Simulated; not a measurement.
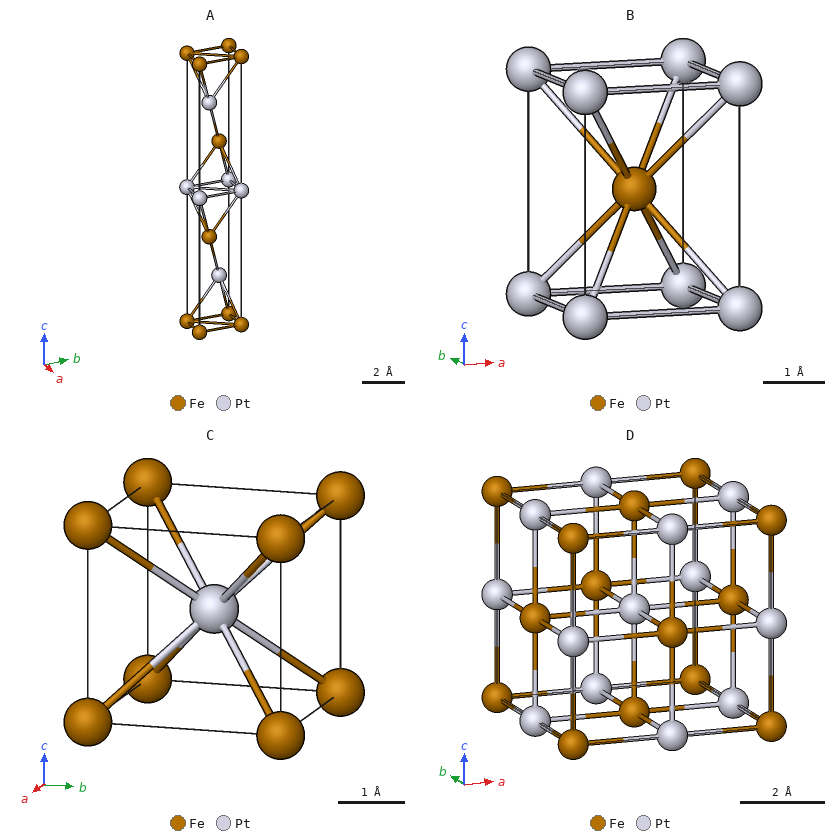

Four structures of FePt, each relaxed to rest (conventional cells in solid outline, small ones repeated, each panel with its own scale). Method: DFT PBE, scalar-relativistic, plane waves, PAW, with collinear spins.

### What are the structures shown?

A: 6 atoms a cell on a rhombohedral (trigonal R) lattice, R-3m; B: CuAu (L1₀) type, P4/mmm; C: caesium chloride (CsCl, B2) type, Pm-3m; D: rock salt (NaCl type), Fm-3m.

### Which of these is lowest in energy, and how far above it do the others lie?

B, then A (+114 meV/atom), C (+173 meV/atom) and D (+563 meV/atom), energies at zero smearing.

### Collect the results in a table.

| panel | structure | E − E(lowest) (meV/atom) | volume (Å³/atom) | gap (eV) |
| --- | --- | --- | --- | --- |
| B | P4/mmm | 0 | 14.0 | metal |
| A | R-3m | 114 | 14.1 | metal |
| C | Pm-3m | 173 | 14.3 | metal |
| D | Fm-3m | 563 | 16.3 | metal |

Some of these may be structure types tried for this composition rather than known phases, and the most stable form need not be among them. Gaps are taken on the k-mesh, the band path or extra points of each run.

Run times: 4 timed runs behind this (PBE cell relaxation; inputs of 2 atoms) took 42 s to 8.9 min of wall time each, on one thread of various Arm Neoverse and Intel Xeon processors. The hosts were shared with other jobs. The program was a development build.
